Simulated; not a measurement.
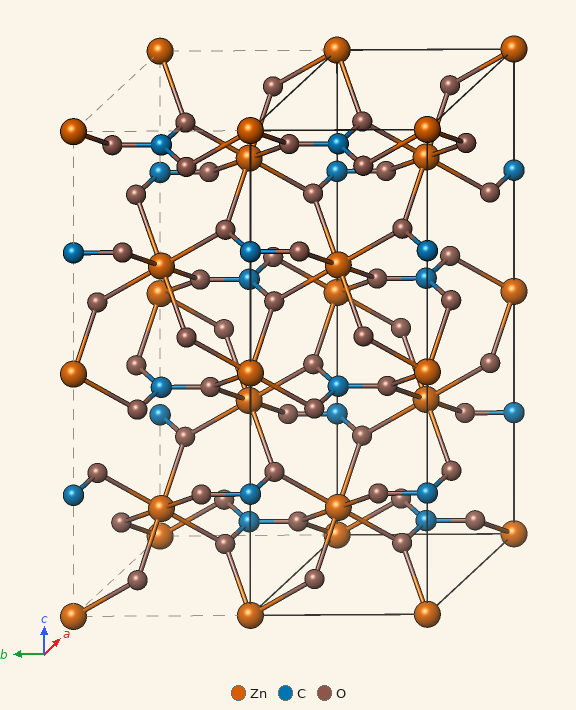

We look at a ball-and-stick model of the crystal from a general direction. The drawing covers 1×2×1 cells, and the solid lines enclose one conventional unit cell.

Pairs joined by sticks: C–O up to 1.65 Å, O–Zn up to 2.44 Å (cut-off distances).

The composition is ZnCO$_{3}$.

> How many neighbours does Zn have, and of what kind?

Each Zn has six O in an octahedral arrangement.

> To which atoms is each O bonded?

Each O has two Zn and one C in a distorted trigonal planar arrangement.

> In how many dimensions do the bonds extend?

The bonds build a three-dimensional framework.

The model was built from a structure listed in the Materials Project. Earlier steps of the study may have refined or changed the cell and positions. A calculation with the program used it as input.

At this level of theory the cell isn't at rest (compressed, at 6 GPa), so its distances can differ from those at equilibrium, the more so the softer the solid.

Cost: the PBE single point behind this (10 atoms in its input) took 7.3 s of wall time on 4 threads (processor not recorded). The program was a development build.
